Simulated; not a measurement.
**ZrS: density, localisation and related maps**

```
CELL_PARAMETERS angstrom
5.25000 0.00000 0.00000
0.00000 -5.25000 0.00000
0.00000 0.00000 -5.25000
ATOMIC_POSITIONS crystal
Zr 0.99723 0.52072 0.49759
Zr 0.49848 0.98667 0.50491
Zr 0.51146 0.50174 0.99208
Zr 0.00629 0.00235 0.99674
S 0.48928 0.00209 0.00773
S 0.99723 0.49800 0.01092
S 0.99879 0.00211 0.50007
S 0.50123 0.48633 0.48996
```

Space group P1; changed on purpose from its base cell (all atoms moved at random (sigma 0.06 A a component)); not relaxed (largest force 0.6 eV/Å); computed pressure about −6 GPa in this cell.

Level of theory: DFT PBEsol, scalar-relativistic, plane waves, PAW.

The density is the valence pseudo-density of a PAW calculation; it isn't the true density close to the nuclei.

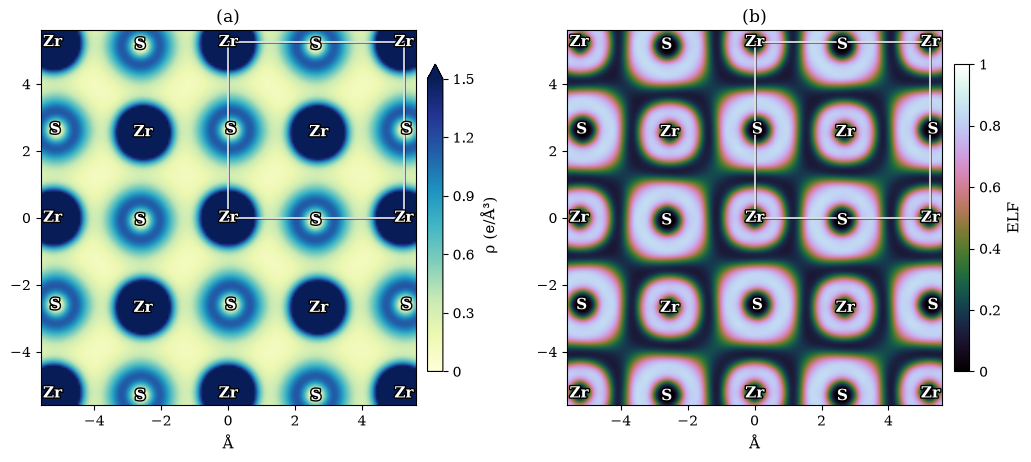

Figure 1. (a) valence electron density; (b) ELF on the (100) plane of the conventional cell.

Describe what can be read from this map.

The section cuts through Zr and S sites. Zr–S (2.62 Å): ρ at the midpoint is about 0.34 e/Å³; the ELF peaks at about 0.85 in the valence shell of S, 0.9 Å from its nucleus, and is about 0.25 at the midpoint: no shared electron pair shows on this line. Zr–S (2.64 Å): ρ at the midpoint is about 0.32 e/Å³; the ELF peaks at about 0.80 in the valence shell of S, 0.9 Å from its nucleus, and is about 0.25 at the midpoint: no localised pair shows between them. Between the atoms the lowest density in this plane is 0.13 e/Å³. The features right at Zr lie inside the PAW spheres, where the map follows smoothed inner orbitals and isn't to be read closely.

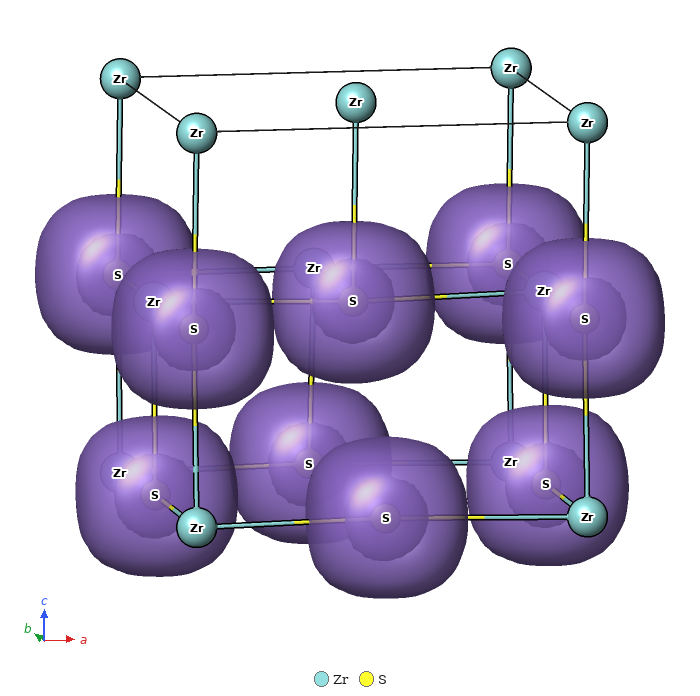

Figure 2. Isosurface of the electron localisation function at 0.7 (purple), seen slightly off an axis. Only the valence region is drawn (cores and ρ < 0.01 e/Å³ removed). Sticks mark near contacts.

Describe the localisation domains.

The ELF exceeds this value in four regions wrapped around S (the valence shell of each), counted in one cell of 8 atoms. Any copies at cell faces, edges or corners count once. Along the contacts the grid gives the following. Zr–S (2.53 Å): the ELF peaks at about 0.85 in the valence shell of S, 0.9 Å from its nucleus, and is about 0.30 at the midpoint (no localised pair shows between them). Zr–S (2.60 Å): the ELF peaks at about 0.85 in the valence shell of S, 0.9 Å from its nucleus, and is about 0.25 at the midpoint (no localised pair shows between them).

Does the calculation make it a metal, or give it a gap?

It has no gap at the Fermi level at this level of theory.

Run time: the PBEsol single point behind this (8 atoms in its input) took 8.4 min (wall time) on one thread of Arm Neoverse V1, with a peak memory of 2 GiB. Command: `dft run input.yaml --threads 1 --pin off --max-ram 2560MiB --backend cpu --events-out ev --progress --plain --runs-dir out`. The host was shared with other jobs. The program was a development build.
